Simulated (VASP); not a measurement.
# Energy of TiO along an even scaling of the cell

System: TiO (4 atoms in the cell).
Method: Kohn-Sham DFT of a periodic cell, PBEsol, VASP PAW PBE potentials, recommended, no spin polarisation (VASP 6.6.1).

The 7 runs differ only in the geometry, by an even scaling of the cell at fixed fractional positions. The structure derives from a Materials Project entry.

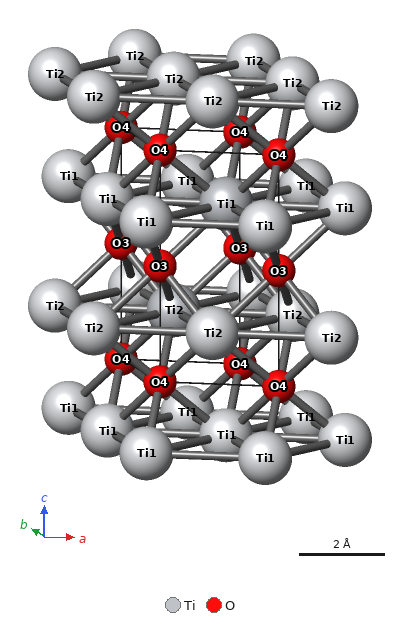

Figure 1. The structure of run 4 (ball-and-stick view of the cell of the calculation, seen slightly off an axis; neighbours outside the cell are drawn fainter; atoms are numbered from 1 in the order of the input).

**INCAR of run 4**
```
PREC = Accurate
ENCUT = 520
EDIFF = 1E-7
ISMEAR = -1
SIGMA = 0.05
LREAL = False
LASPH = True
NELM = 60
ALGO = Normal
ISIF = 2
LWAVE = False
LCHARG = True
GGA = PS
LELF = True
LVHAR = True
NBANDS = 26
```

**KPOINTS of run 4**
```
Automatic mesh
0
Gamma
  11 11 5
```

**POSCAR of run 4**
```
TiO
1.0
    2.8516080131      0.0000000000      0.0000000000
   -1.4258040066      2.4695649810      0.0000000000
    0.0000000000      0.0000000000      5.5675030000
Ti O
2 2
Direct
    0.6666666667      0.3333333333      0.7500000000
    0.3333333333      0.6666666667      0.2500000000
    0.0000000000      0.0000000000      0.5000000000
    0.0000000000      0.0000000000      0.0000000000
```

Command:
```bash
cat potpaw_PBE.64/Ti_sv/POTCAR potpaw_PBE.64/O/POTCAR > POTCAR
mpirun -np 1 vasp_std > vasp.out
```

Lattice vectors (Å) and fractional positions of run 4:
```
   2.851608    0.000000    0.000000
  -1.425804    2.469565    0.000000
   0.000000    0.000000    5.567503
Ti  0.666667  0.333333  0.750000
Ti  0.333333  0.666667  0.250000
O   0.000000  0.000000  0.500000
O   0.000000  0.000000  0.000000
```

Run 3 has the same physical settings and fractional positions; its lattice vectors (Å) are:
```
   2.832469    0.000000    0.000000
  -1.416235    2.452990    0.000000
   0.000000    0.000000    5.530136
```

**Results, with one run withheld**

```tsv
run	volume per atom (Å³)	free energy per atom, from the lowest run given (meV)	pressure (GPa)
1	9.214	3.75	5.65
2	9.410	0.00	0.08
3	9.606	?	?
4	9.802	11.14	−9.34
5	9.998	24.74	−13.32
6	10.194	42.96	−16.88
7	10.390	65.28	−20.06
```

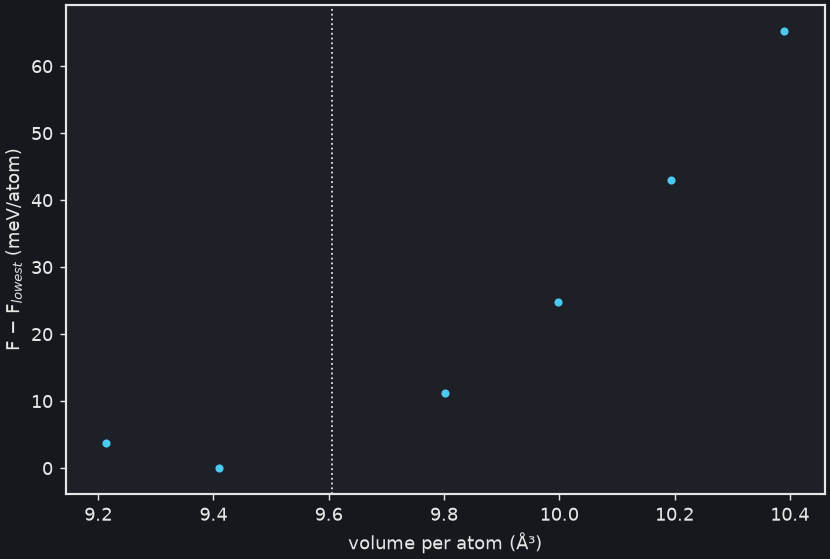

Figure 2. Free energy per atom of the runs given; the dotted line marks run 3.

Estimate the energy of run 3 from the others.

A cubic polynomial in V^(−2/3) (the Birch–Murnaghan form), fitted to the 6 runs given, misses them by at most 0.01 meV per atom. With x = V^(−2/3) − 0.21807 Å⁻², it reads F = 12.177 − 3994.4 x + 3.2536e+05 x² + 2.9342e+05 x³ (meV per atom). At run 3 it gives 2.69 meV per atom, and the run itself gives 2.68. The slope of the fit gives a pressure −dF/dV of −4.64 GPa there, and the run prints −4.90 GPa. The two needn't agree exactly: the fit is approximate, and the printed stress carries an error of its own. The fit has its minimum at 9.423 Å³ per atom, where V d²F/dV² gives 251 GPa. Cell shape and fractional positions are held, so this is the stiffness under even scaling; the relaxed bulk modulus wasn't computed.

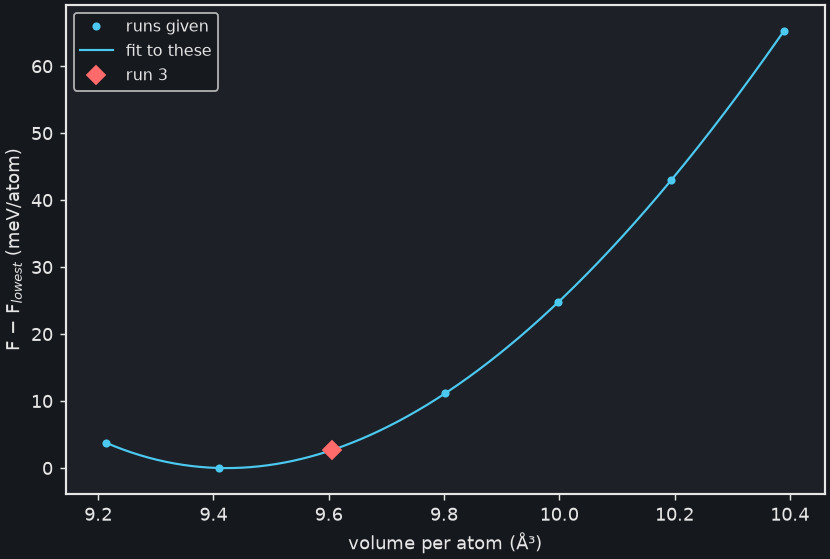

Figure 3. The fit and the withheld run.

**OSZICAR and lines of OUTCAR (run 3)**
```
N       E                     dE             d eps       ncg     rms          rms(c)
DAV:   1     0.446480184836E+03    0.44648E+03   -0.18448E+04  2496   0.177E+03
DAV:   2     0.145077859532E+02   -0.43197E+03   -0.41457E+03  2590   0.499E+02
DAV:   3    -0.391078805477E+02   -0.53616E+02   -0.52578E+02  3432   0.165E+02
DAV:   4    -0.431939006153E+02   -0.40860E+01   -0.40501E+01  3608   0.387E+01
DAV:   5    -0.433119679230E+02   -0.11807E+00   -0.11804E+00  3268   0.595E+00    0.212E+01
DAV:   6    -0.376036159522E+02    0.57084E+01   -0.30565E+01  3406   0.549E+01    0.688E+00
DAV:   7    -0.374264300433E+02    0.17719E+00   -0.28021E+00  3074   0.150E+01    0.546E+00
DAV:   8    -0.374547076636E+02   -0.28278E-01   -0.11171E+00  2976   0.773E+00    0.314E+00
DAV:   9    -0.373891501538E+02    0.65558E-01   -0.35816E-01  2642   0.443E+00    0.890E-01
DAV:  10    -0.373921225268E+02   -0.29724E-02   -0.16638E-02  3426   0.108E+00    0.349E-01
DAV:  11    -0.373913350758E+02    0.78745E-03   -0.39778E-03  2774   0.471E-01    0.469E-02
DAV:  12    -0.373913324264E+02    0.26494E-05   -0.18205E-04  3152   0.112E-01    0.253E-02
DAV:  13    -0.373913290230E+02    0.34034E-05   -0.98079E-06  3058   0.228E-02    0.102E-02
DAV:  14    -0.373913287757E+02    0.24734E-06   -0.20904E-06  2864   0.111E-02    0.169E-03
DAV:  15    -0.373913287764E+02   -0.67030E-09   -0.70032E-08  1412   0.282E-03
   1 F= -.37391329E+02 E0= -.37387868E+02  d E =-.692212E-02
[... from OUTCAR:]
  free energy    TOTEN  =       -37.39132878 eV
  energy without entropy =      -37.38440666  energy(sigma->0) =      -37.38786772
 E-fermi :  11.5104     XC(G=0): -13.1440     alpha+bet :-18.5197
  free  energy   TOTEN  =       -37.3913287764 eV
  energy  without entropy=      -37.3844066579  energy(sigma->0) =      -37.38786772
```

Wall-clock times with 4 atoms in the input: PBEsol single point, 28 s; PBEsol equation of state (5 runs), 27 to 32 s each. They ran on one MPI rank of Intel Xeon Platinum 8488C (Sapphire Rapids). Each time covers all that its run computed. The hosts were shared with other jobs, which can slow a run.
